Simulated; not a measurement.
# ZrO$_{2}$: geometry relaxation (part 3 of 3)

Continued. System: ZrO$_{2}$ (21 atoms in the cell). Method: DFT PBEsol, scalar-relativistic, plane waves, PAW, no spin polarisation; cutoff 420 eV, 1×1×9 k-mesh, Gaussian smearing of 0.05 eV. The structure derives from an entry of the Crystallography Open Database. It belongs to a series of runs on one base structure; here: wire along [1 1 0], 21 atoms a period.

Geometry of the input (Å; fractional positions):
```
16.2000  0.0000  0.0000
0.0000  16.9000  0.0000
0.0000  0.0000  3.5810
Zr 0.5000  0.5000  0.0000
O  0.6105  0.5749  0.0000
O  0.6105  0.2753  0.0000
O  0.5000  0.5749  0.5000
O  0.5000  0.2753  0.5000
Zr 0.3895  0.6498  0.5000
Zr 0.3895  0.3502  0.5000
O  0.5000  0.7247  0.5000
O  0.5000  0.4251  0.5000
O  0.6105  0.7247  0.0000
O  0.6105  0.4251  0.0000
Zr 0.6105  0.6498  0.5000
Zr 0.6105  0.3502  0.5000
O  0.2790  0.4251  0.5000
O  0.3895  0.7247  1.0000
O  0.3895  0.4251  1.0000
Zr 0.2790  0.5000  1.0000
Zr 0.7210  0.5000  0.0000
O  0.3895  0.5749  1.0000
O  0.3895  0.2753  1.0000
O  0.2790  0.5749  0.5000
```

Output, continued
```
  k-point 2: bands = ["-50.3270", "-49.6485", "-49.4416", "-49.0148", "-49.0148", "-48.7209", "-48.7206", "-29.0063", "-28.8885", "-28.3650", "-28.1964", "-27.9996", "-27.9869", "-27.7734", "-27.7030", "-27.6234", "-27.5352", "-27.5348", "-27.3992", "-27.3987", "-27.2304", "-27.2250", "-27.1852", "-27.1785", "-26.9663", "-26.9627", "-26.9332", "-26.9041", "-19.0079", "-18.5708", "-18.5183", "-18.3847", "-18.3617", "-18.1135", "-17.8458", "-17.6997", "-17.2370", "-17.1862", "-17.1687", "-17.1377", "-16.9288", "-16.9285", "-6.6161", "-6.4354", "-6.4301", "-6.2347", "-5.9894", "-5.8827", "-5.7022", "-5.6686", "-5.4573", "-5.3896", "-5.3582", "-5.3097", "-5.0751", "-5.0018", "-4.6650", "-4.5379", "-4.4724", "-4.4623", "-4.1913", "-4.1684", "-4.0826", "-3.9865", "-3.9250", "-3.7467", "-3.6864", "-3.6522", "-3.6206", "-3.5275", "-3.4382", "-3.3804", "-3.2214", "-3.1851", "-3.1348", "-3.1074", "-2.9590", "-2.8807", "-2.7944", "-2.6621", "-2.5769", "-2.3574", "-2.1434", "-1.8857", "-1.8229", "0.2306", "1.2259", "1.3371", "1.3819", "1.9219", "2.4346", "2.7446", "2.8167", "2.9696", "3.1582", "3.4292", "3.5064", "3.5268", "3.5417", "3.6661", "3.7756", "3.8788", "4.0286", "4.0861", "4.1571"]
  k-point 4: bands = ["-50.3080", "-49.6215", "-49.4155", "-48.9870", "-48.9870", "-48.6925", "-48.6925", "-28.9810", "-28.8639", "-28.5821", "-28.4463", "-28.1304", "-28.1034", "-27.8962", "-27.8569", "-27.8400", "-27.6851", "-27.6265", "-27.5545", "-27.4743", "-27.4350", "-27.4260", "-27.2293", "-27.2110", "-26.9625", "-26.9302", "-26.8975", "-26.8859", "-18.6637", "-18.5275", "-18.4405", "-18.4355", "-18.2378", "-18.2037", "-18.0482", "-17.4681", "-17.1502", "-17.0388", "-16.9308", "-16.9306", "-16.5869", "-16.5826", "-6.8413", "-6.5889", "-6.2328", "-6.0705", "-6.0323", "-5.9215", "-5.8151", "-5.7944", "-5.7842", "-5.5958", "-5.4044", "-5.3325", "-5.1822", "-4.9104", "-4.6835", "-4.6531", "-4.6084", "-4.2240", "-4.1793", "-4.0325", "-4.0235", "-3.9950", "-3.7041", "-3.6026", "-3.5116", "-3.5023", "-3.4783", "-3.4309", "-3.1986", "-3.1794", "-3.1674", "-2.8860", "-2.8109", "-2.7472", "-2.5635", "-2.5159", "-2.5027", "-2.3519", "-2.3459", "-2.2911", "-2.2896", "-1.9019", "-1.0036", "0.6937", "1.4191", "1.8500", "2.3178", "2.4355", "2.5782", "2.7458", "2.7930", "2.8913", "2.9726", "3.0174", "3.3054", "3.5100", "3.5311", "3.7125", "3.8628", "3.8876", "3.9467", "3.9892", "4.0395"]
--- Relaxed structure (20 steps of the walk, 19 accepted, 2 SCFs on fresh bases) ---
  F+E_penalty+E_count = -36776.38168817 eV   max|allowed force component| = 2.813e-3 eV/Å   (the final SCF, on the basis selected at the relaxed cell)
  cell:  # Å, volume = 900.1564 Å³
    - [16.2, 5.171100410926909e-127, 3.967380874518248e-80]
    - [5.3945430212756025e-127, 16.9, 1.6194423373771438e-126]
    - [8.76978737052487e-81, 3.431460208871961e-127, 3.2878823537955717]
  atoms:
    - { symbol: Zr, position: [0.4995258845846975, 0.5, 1.1906363624829612e-19] }
    - { symbol: O, position: [0.6688974998275042, 0.5869602218702547, -1.465930868919281e-17] }
    - { symbol: O, position: [0.6286092784637688, 0.2641055500154069, -4.541809914171679e-18] }
    - { symbol: O, position: [0.5366397969333859, 0.5693861996910186, 0.5] }
    - { symbol: O, position: [0.4797930704067428, 0.29794679211987424, 0.5] }
    - { symbol: Zr, position: [0.3590113836471916, 0.6691874959962498, 0.5] }
    - { symbol: Zr, position: [0.3590113836471916, 0.3308125040037501, 0.5] }
    - { symbol: O, position: [0.4797930704067428, 0.7020532078801262, 0.5] }
    - { symbol: O, position: [0.5366397969333859, 0.43061380030898155, 0.5] }
    - { symbol: O, position: [0.6286092784637688, 0.7358944499845931, -4.541809914171671e-18] }
    - { symbol: O, position: [0.6688974998275042, 0.41303977812974496, -1.4659308689192816e-17] }
    - { symbol: Zr, position: [0.5974215305461197, 0.6797758735436209, 0.5] }
    - { symbol: Zr, position: [0.5974215305461197, 0.320224126456379, 0.5] }
    - { symbol: O, position: [0.27066792001674406, 0.42494856888767535, 0.5] }
    - { symbol: O, position: [0.3213338054709702, 0.7210732806931496, 1.0] }
    - { symbol: O, position: [0.3998801779993463, 0.42445393820844524, 1.0] }
    - { symbol: Zr, position: [0.297169594905031, 0.5, 1.0] }
    - { symbol: Zr, position: [0.7367010408867238, 0.5, -3.9310978903057434e-18] }
    - { symbol: O, position: [0.3998801779993463, 0.5755460617915548, 1.0] }
    - { symbol: O, position: [0.3213338054709702, 0.2789267193068507, 1.0] }
    - { symbol: O, position: [0.27066792001674406, 0.5750514311123248, 0.5] }
--- Löwdin populations: 21 sites ---
  site symbol       q [e]
     0     Zr     10.6173
     1      O      6.5785
     2      O      6.5799
     3      O      6.5944
     4      O      6.5253
     5     Zr     10.5946
     6     Zr     10.5946
     7      O      6.5253
     8      O      6.5944
     9      O      6.5799
    10      O      6.5785
    11     Zr     10.6275
    12     Zr     10.6275
    13      O      6.6870
    14      O      6.5706
    15      O      6.6550
    16     Zr     10.5769
    17     Zr     11.1804
    18      O      6.6550
    19      O      6.5706
    20      O      6.6870
  spilling = 0.004760 (of n_electrons = 168.000000)
```

File populations.tsv
```
# site	symbol	l	j	q
# orbitals = lowdin
# n_electrons = 168.000000
# spilling = 0.004760
0	Zr	0_4S	-	1.954937
0	Zr	0_5S	-	0.406793
0	Zr	1_4P	-	5.974686
0	Zr	2_4D	-	2.280869
1	O	0_2S	-	1.775551
1	O	1_2P	-	4.802991
2	O	0_2S	-	1.745001
2	O	1_2P	-	4.834865
3	O	0_2S	-	1.733306
3	O	1_2P	-	4.861079
4	O	0_2S	-	1.748059
4	O	1_2P	-	4.777290
5	Zr	0_4S	-	1.960181
5	Zr	0_5S	-	0.377267
5	Zr	1_4P	-	5.972477
5	Zr	2_4D	-	2.284677
6	Zr	0_4S	-	1.960181
6	Zr	0_5S	-	0.377267
6	Zr	1_4P	-	5.972477
6	Zr	2_4D	-	2.284677
7	O	0_2S	-	1.748059
7	O	1_2P	-	4.777290
8	O	0_2S	-	1.733306
8	O	1_2P	-	4.861079
9	O	0_2S	-	1.745001
9	O	1_2P	-	4.834865
10	O	0_2S	-	1.775551
10	O	1_2P	-	4.802991
11	Zr	0_4S	-	1.963746
11	Zr	0_5S	-	0.370492
11	Zr	1_4P	-	5.962536
11	Zr	2_4D	-	2.330746
12	Zr	0_4S	-	1.963746
12	Zr	0_5S	-	0.370492
12	Zr	1_4P	-	5.962536
12	Zr	2_4D	-	2.330746
13	O	0_2S	-	1.736856
13	O	1_2P	-	4.950176
14	O	0_2S	-	1.743132
14	O	1_2P	-	4.827449
15	O	0_2S	-	1.721292
15	O	1_2P	-	4.933669
16	Zr	0_4S	-	1.957147
16	Zr	0_5S	-	0.383149
16	Zr	1_4P	-	5.978102
16	Zr	2_4D	-	2.258512
17	Zr	0_4S	-	1.970040
17	Zr	0_5S	-	0.741021
17	Zr	1_4P	-	5.941722
17	Zr	2_4D	-	2.527648
18	O	0_2S	-	1.721292
18	O	1_2P	-	4.933669
19	O	0_2S	-	1.743132
19	O	1_2P	-	4.827449
20	O	0_2S	-	1.736856
20	O	1_2P	-	4.950176
```

Trajectory as extended XYZ (Å, eV, eV/Å), 5 of the 22 frames kept, from step=1 to step=22
```
21
Lattice="16.2000 0.0000 0.0000 0.0000 16.9000 0.0000 0.0000 0.0000 3.5810" Properties=species:S:1:pos:R:3:forces:R:3 step=1 energy=-36764.21932 pressure_GPa=-3.96
Zr    8.1000    8.4500    0.0000   -1.9991   0.0000   0.0000
O     9.8905    9.7161    0.0000    3.3648  -1.9042   0.0000
O     9.8905    4.6518    0.0000    1.5276   2.4911   0.0000
O     8.1000    9.7161    1.7905    0.7038  -0.1628   0.0000
O     8.1000    4.6518    1.7905    0.5612   1.7607   0.0000
Zr    6.3095   10.9821    1.7905    1.7219   2.6815   0.0000
Zr    6.3095    5.9179    1.7905    1.7219  -2.6815   0.0000
O     8.1000   12.2482    1.7905    0.5612  -1.7607   0.0000
O     8.1000    7.1839    1.7905    0.7038   0.1628   0.0000
O     9.8905   12.2482    0.0000    1.5276  -2.4911   0.0000
O     9.8905    7.1839    0.0000    3.3648   1.9042   0.0000
Zr    9.8905   10.9821    1.7905   -4.5838   5.3229   0.0000
Zr    9.8905    5.9179    1.7905   -4.5838  -5.3229   0.0000
O     4.5190    7.1839    1.7905   -1.2937   0.0286   0.0000
O     6.3095   12.2482    3.5810   -0.7477  -1.7174   0.0000
O     6.3095    7.1839    3.5810   -0.2867   1.5828   0.0000
Zr    4.5190    8.4500    3.5810    4.4357   0.0000   0.0000
Zr   11.6810    8.4500    0.0000   -4.3714   0.0000   0.0000
O     6.3095    9.7161    3.5810   -0.2867  -1.5828   0.0000
O     6.3095    4.6518    3.5810   -0.7477   1.7174   0.0000
O     4.5190    9.7161    1.7905   -1.2937  -0.0286   0.0000
21
Lattice="16.2000 0.0000 0.0000 0.0000 16.9000 0.0000 0.0000 0.0000 3.3484" Properties=species:S:1:pos:R:3:forces:R:3 step=6 energy=-36775.34529 pressure_GPa=0.12
Zr    8.0961    8.4500    0.0000    0.3826   0.0000   0.0000
O    10.4031    9.8095    0.0000    0.1754   0.0651   0.0000
O    10.2977    4.5791    0.0000   -0.0601  -0.0293   0.0000
O     8.3531    9.7673    1.6742    0.2011  -0.1504   0.0000
O     7.8745    4.5735    1.6742   -0.2756   0.0844   0.0000
Zr    6.2122   11.1479    1.6742   -0.1250   0.4615   0.0000
Zr    6.2122    5.7521    1.6742   -0.1250  -0.4615   0.0000
O     7.8745   12.3265    1.6742   -0.2756  -0.0844   0.0000
O     8.3531    7.1327    1.6742    0.2011   0.1504   0.0000
O    10.2977   12.3209    0.0000   -0.0601   0.0293   0.0000
O    10.4031    7.0905    0.0000    0.1754  -0.0651   0.0000
Zr    9.5903   11.5260    1.6742    0.2776  -0.0063   0.0000
Zr    9.5903    5.3740    1.6742    0.2776   0.0063   0.0000
O     4.4345    7.1715    1.6742   -0.1330   0.0716   0.0000
O     5.6310   12.0800    3.3484   -0.3236  -0.2884   0.0000
O     6.4419    7.2532    3.3484   -0.0498  -0.1699   0.0000
Zr    4.7460    8.4500    3.3484    0.1551   0.0000   0.0000
Zr   11.6197    8.4500    0.0000    0.0886   0.0000   0.0000
O     6.4419    9.6468    3.3484   -0.0498   0.1699   0.0000
O     5.6310    4.8200    3.3484   -0.3236   0.2884   0.0000
O     4.4345    9.7285    1.6742   -0.1330  -0.0716   0.0000
21
Lattice="16.2000 0.0000 0.0000 0.0000 16.9000 0.0000 0.0000 0.0000 3.2999" Properties=species:S:1:pos:R:3:forces:R:3 step=11 energy=-36776.39170 pressure_GPa=-0.04
Zr    8.1092    8.4500    0.0000   -0.0350   0.0000   0.0000
O    10.8817    9.9134    0.0000   -0.1308   0.1056   0.0000
O    10.1661    4.4640    0.0000   -0.0198  -0.0068   0.0000
O     8.7201    9.6296    1.6499   -0.1244  -0.1301   0.0000
O     7.7518    5.0126    1.6499   -0.0952  -0.0179   0.0000
Zr    5.8055   11.3091    1.6499    0.0448   0.1370   0.0000
Zr    5.8055    5.5909    1.6499    0.0448  -0.1370   0.0000
O     7.7518   11.8874    1.6499   -0.0952   0.0179   0.0000
O     8.7201    7.2704    1.6499   -0.1244   0.1301   0.0000
O    10.1661   12.4360    0.0000   -0.0198   0.0068   0.0000
O    10.8817    6.9866    0.0000   -0.1308  -0.1056   0.0000
Zr    9.6479   11.5057    1.6499    0.1862  -0.0153   0.0000
Zr    9.6479    5.3943    1.6499    0.1862   0.0153   0.0000
O     4.4025    7.1764    1.6499   -0.2951   0.1921   0.0000
O     5.1758   12.1758    3.2999    0.1109  -0.1113   0.0000
O     6.4797    7.1946    3.2999   -0.0474  -0.2892   0.0000
Zr    4.7940    8.4500    3.2999    0.6348   0.0000   0.0000
Zr   11.9725    8.4500    0.0000    0.1414   0.0000   0.0000
O     6.4797    9.7054    3.2999   -0.0474   0.2892   0.0000
O     5.1758    4.7242    3.2999    0.1109   0.1113   0.0000
O     4.4025    9.7236    1.6499   -0.2951  -0.1921   0.0000
21
Lattice="16.2000 0.0000 0.0000 0.0000 16.9000 0.0000 0.0000 0.0000 3.2942" Properties=species:S:1:pos:R:3:forces:R:3 step=17 energy=-36776.42860 pressure_GPa=0.03
Zr    8.0951    8.4500    0.0000   -0.0049   0.0000   0.0000
O    10.8337    9.9180    0.0000    0.0054  -0.0042   0.0000
O    10.1797    4.4664    0.0000   -0.0010   0.0012   0.0000
O     8.6934    9.6222    1.6471    0.0006   0.0016   0.0000
O     7.7712    5.0341    1.6471   -0.0003   0.0018   0.0000
Zr    5.8154   11.3099    1.6471   -0.0008   0.0005   0.0000
Zr    5.8154    5.5901    1.6471   -0.0008  -0.0005   0.0000
O     7.7712   11.8659    1.6471   -0.0003  -0.0018   0.0000
O     8.6934    7.2778    1.6471    0.0006  -0.0016   0.0000
O    10.1797   12.4336    0.0000   -0.0010  -0.0012   0.0000
O    10.8337    6.9820    0.0000    0.0054   0.0042   0.0000
Zr    9.6759   11.4882    1.6471    0.0024   0.0028   0.0000
Zr    9.6759    5.4118    1.6471    0.0024  -0.0028   0.0000
O     4.3894    7.1828    1.6471   -0.0014   0.0033   0.0000
O     5.2059   12.1832    3.2942    0.0012   0.0000   0.0000
O     6.4807    7.1734    3.2942    0.0043  -0.0007   0.0000
Zr    4.8186    8.4500    3.2942   -0.0037   0.0000   0.0000
Zr   11.9340    8.4500    0.0000   -0.0121   0.0000   0.0000
O     6.4807    9.7266    3.2942    0.0043   0.0007   0.0000
O     5.2059    4.7168    3.2942    0.0012   0.0000   0.0000
O     4.3894    9.7172    1.6471   -0.0014  -0.0033   0.0000
21
Lattice="16.2000 0.0000 0.0000 0.0000 16.9000 0.0000 0.0000 0.0000 3.2879" Properties=species:S:1:pos:R:3:forces:R:3 step=22 energy=-36776.38169 pressure_GPa=-0.01
Zr    8.0923    8.4500    0.0000   -0.0018   0.0000   0.0000
O    10.8361    9.9196    0.0000   -0.0001  -0.0004   0.0000
O    10.1835    4.4634    0.0000   -0.0009   0.0000   0.0000
O     8.6936    9.6226    1.6439    0.0011  -0.0002   0.0000
O     7.7726    5.0353    1.6439   -0.0010   0.0011   0.0000
Zr    5.8160   11.3093    1.6439   -0.0007   0.0028   0.0000
Zr    5.8160    5.5907    1.6439   -0.0007  -0.0028   0.0000
O     7.7726   11.8647    1.6439   -0.0010  -0.0011   0.0000
O     8.6936    7.2774    1.6439    0.0011   0.0002   0.0000
O    10.1835   12.4366    0.0000   -0.0009   0.0000   0.0000
O    10.8361    6.9804    0.0000   -0.0001   0.0004   0.0000
Zr    9.6782   11.4882    1.6439    0.0024   0.0004   0.0000
Zr    9.6782    5.4118    1.6439    0.0024  -0.0004   0.0000
O     4.3848    7.1816    1.6439   -0.0004  -0.0006   0.0000
O     5.2056   12.1861    3.2879    0.0008  -0.0002   0.0000
O     6.4781    7.1733    3.2879    0.0009   0.0019   0.0000
Zr    4.8141    8.4500    3.2879   -0.0012   0.0000   0.0000
Zr   11.9346    8.4500    0.0000   -0.0013   0.0000   0.0000
O     6.4781    9.7267    3.2879    0.0009  -0.0019   0.0000
O     5.2056    4.7139    3.2879    0.0008   0.0002   0.0000
O     4.3848    9.7184    1.6439   -0.0004   0.0006   0.0000
```

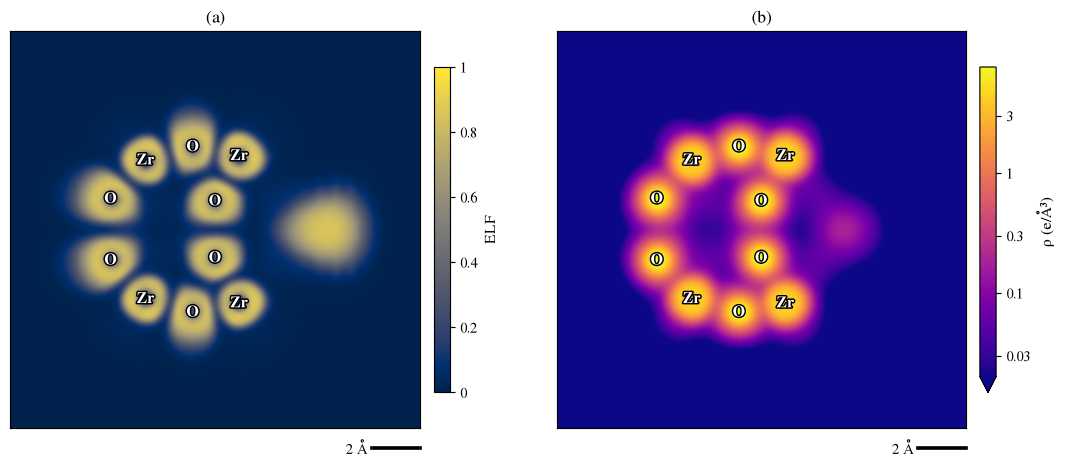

Fig. 1: (a) electron localisation function; (b) valence charge density (pseudo) on the (001) plane of the calculation cell, a cut from vacuum to vacuum. Zr–O (1.94 Å): ρ at the midpoint is about 1 e/Å³; the ELF peaks at about 0.80 in the valence shell of O, 0.6 Å from its nucleus, and drops to about 0.30 between the two atoms. Zr–O (2.03 Å): ρ at the midpoint is about 0.78 e/Å³; the ELF peaks at about 0.85 in the valence shell of O, 0.6 Å from its nucleus, and drops to about 0.25 between the two atoms. Zr–O (2.11 Å): ρ at the midpoint is about 0.64 e/Å³; the ELF peaks at about 0.85 in the valence shell of O, 0.6 Å from its nucleus, and drops to about 0.20 between the two atoms. The density dies away to nearly zero in the vacuum. The strong features right at Zr lie inside the PAW spheres (semicore, d or f shells) and say nothing about bonding. The fields are those of the smooth PAW valence density.

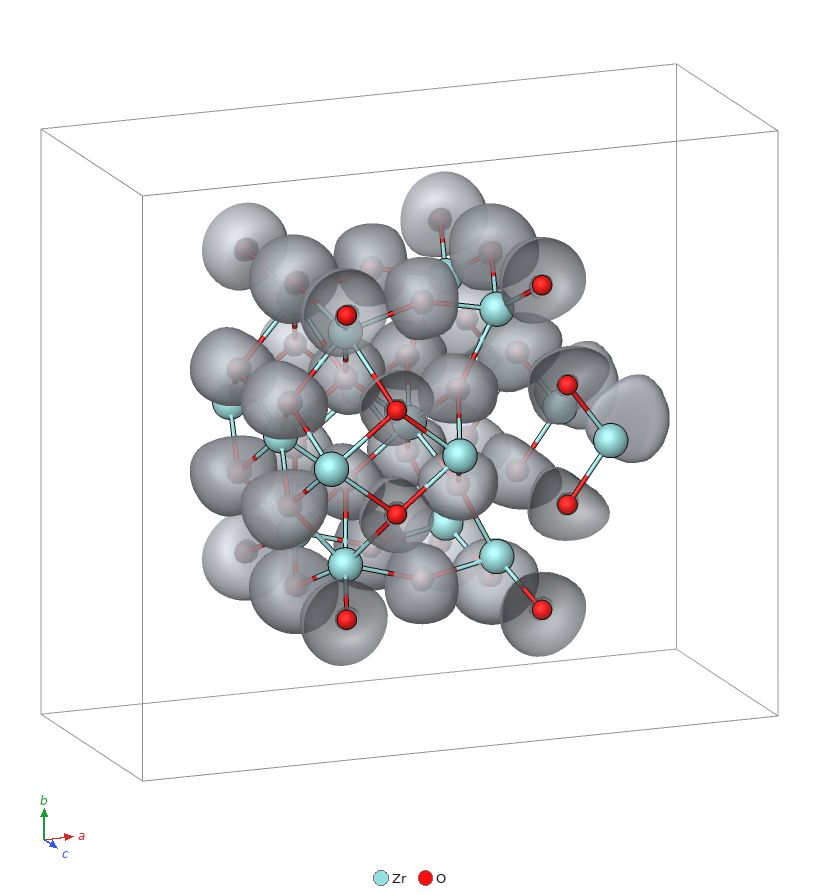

Fig. 2: Isosurface of the ELF at 0.6 (grey), seen from the side, at a tilt. Core shells and regions of very low density are left out. Sticks mark near contacts. Along the contacts the grid gives the following. Zr–O (1.83 Å): the ELF peaks at about 0.80 in the valence shell of O, 0.5 Å from its nucleus, and drops to about 0.35 between the two atoms. Zr–O (1.94 Å): the ELF peaks at about 0.80 in the valence shell of O, 0.6 Å from its nucleus, and drops to about 0.30 between the two atoms.

A run of the PBEsol cell relaxation behind this (21 atoms in its input) took 11 min of wall time on 4 threads of Arm Neoverse V2, with a peak memory of 2.3 GiB. The command was `dft run input.yaml --threads 4 --pin off --max-ram 11264MiB --backend cpu --events-out ev --progress --plain --runs-dir out`. The host was shared, so the time is rough. The program was a development build.
